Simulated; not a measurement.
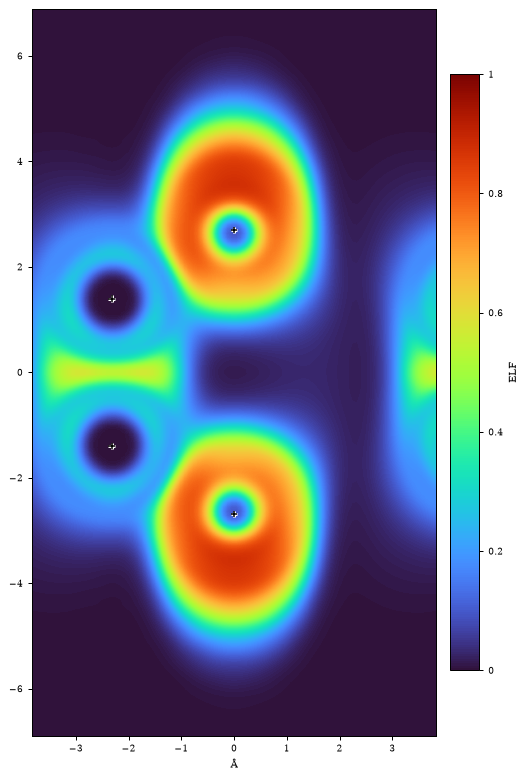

The ELF on a plane through atoms (crosses mark nuclei in the plane).

All numbers below come from an electronic-structure code, DFT LDA, scalar-relativistic, plane waves, PAW.

Candidates:
A. InSe (slab), a = 4.03 Å, b = 4.03 Å, c = 36.72 Å, α = 90.00°, β = 90.00°, γ = 120.00°. Not relaxed (largest force component 0.4 eV/Å).
B. Mg3Sb2, a = 4.50 Å, b = 4.50 Å, c = 7.12 Å, α = 90.00°, β = 90.00°, γ = 120.00°. Space group P-3m1.

### Which system is this?

Candidate A: InSe on the (110) plane of the calculation cell, a cut from vacuum to vacuum, which holds Se and In. In–Se (2.66 Å): the ELF is about 0.50 at the midpoint. In–In (2.79 Å): the ELF reaches about 0.55 near the midpoint.

Cost: of two timed runs behind this, the shorter took 35 s of wall time and the longer 74 s, on 2 threads of Intel Xeon at 2.5 GHz (Skylake/Cascade Lake). Shared hosts; development build.
